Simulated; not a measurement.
System: Hf₂S.

The calculation's input:

```
crystal:
  lattice:
    - [-3.3465310252, 0.0, 0.0]
    - [-1.6732655126, -2.8981808824, 0.0]
    - [0.0, 0.0, 12.6642358425]
  atoms:
    - { symbol: Hf, position: [0.6666666667, 0.6666666667, 0.3671417806] }
    - { symbol: Hf, position: [0.3333333333, 0.3333333333, 0.8276605197] }
    - { symbol: Hf, position: [0.6666666667, 0.6666666667, 0.0933769584] }
    - { symbol: Hf, position: [0.3333333333, 0.3333333333, 0.5538956975] }
    - { symbol: S, position: [0.0, 1.0, 0.2302593695] }
    - { symbol: S, position: [0.0, 0.0, 0.6907781086] }
basis:
  ecutwfc: 420
kpoints:
  mp_grid: { grid: [16, 16, 4] }
hamiltonian:
  xc: pbesol
scf:
  occupations: { method: gaussian, width: 0.15 }
output:
  forces: true
  stress: true
  eigenvalues: true
  write_density: true
  write_potential: true
  elf: true
  volumetric_format: npy
```

Command:

```sh
dft run input.yaml --threads 2 --pin off --max-ram 5120MiB --backend cpu --events-out ev --progress --plain --runs-dir out
```

Below, planes, directions and counts refer to the conventional cell (a = 3.35 Å, b = 3.35 Å, c = 12.66 Å, α = 90.00°, β = 90.00°, γ = 120.00°).

Space group P-3m1; a cell that goes back to a database of computed crystals (as listed there, or changed since), not necessarily the ambient phase; not relaxed (largest force 1.1 eV/Å); computed pressure about −6 GPa in this cell.

All numbers below come from DFT PBEsol, scalar-relativistic, plane waves, PAW.

Q: Predict the valence pseudo-density and electron localisation function between the atoms.

A: Hf–S (2.60 Å): the density is about 0.38 e/Å³ at the midpoint; the ELF peaks at about 0.85 in the valence shell of S, 0.8 Å from its nucleus, and is about 0.30 at the midpoint; no shared electron pair shows on this line.
Hf–Hf (3.05 Å): ρ at the midpoint is about 0.21 e/Å³; the ELF is about 0.25 at the midpoint; no shared electron pair shows on this line.
The ELF has a maximum of about 0.85 in the space between the atoms, 1.9 Å from four Hf atoms, on no atom or two-centre bond.

Q: Does the calculation make it a metal, or give it a gap?

A: It is gapless in this calculation (a metal or semimetal).

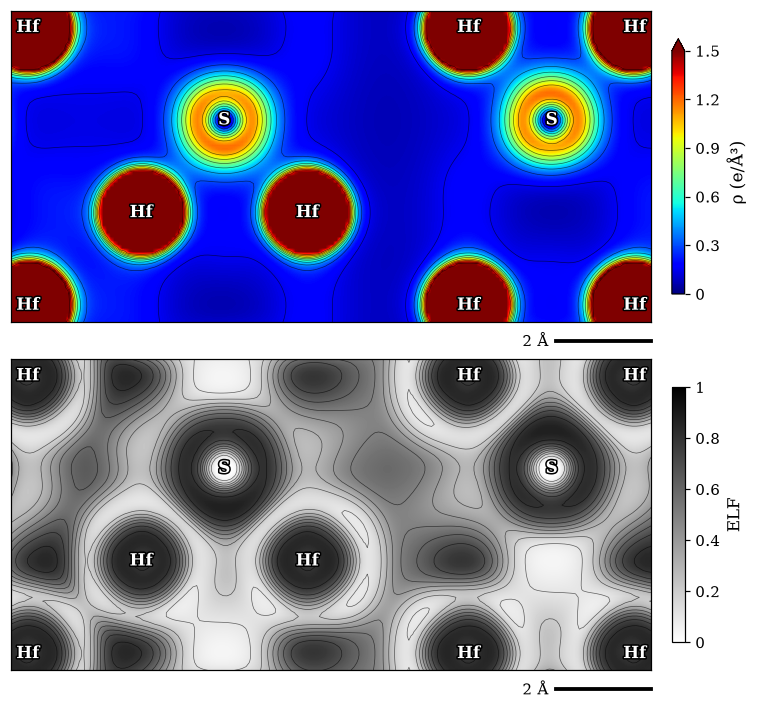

Computed valence pseudo-density and electron localisation function on the (110) plane of the conventional cell, in this order. 

In a PAW calculation such maps are meaningful between the atoms, not at the nuclei.

The PBEsol single point behind this (6 atoms in its input) needed 17 s of wall time on 2 threads of Intel Xeon 6975P-C (Granite Rapids), with a peak memory of 0.93 GiB. The host was shared, and the program was a development build.
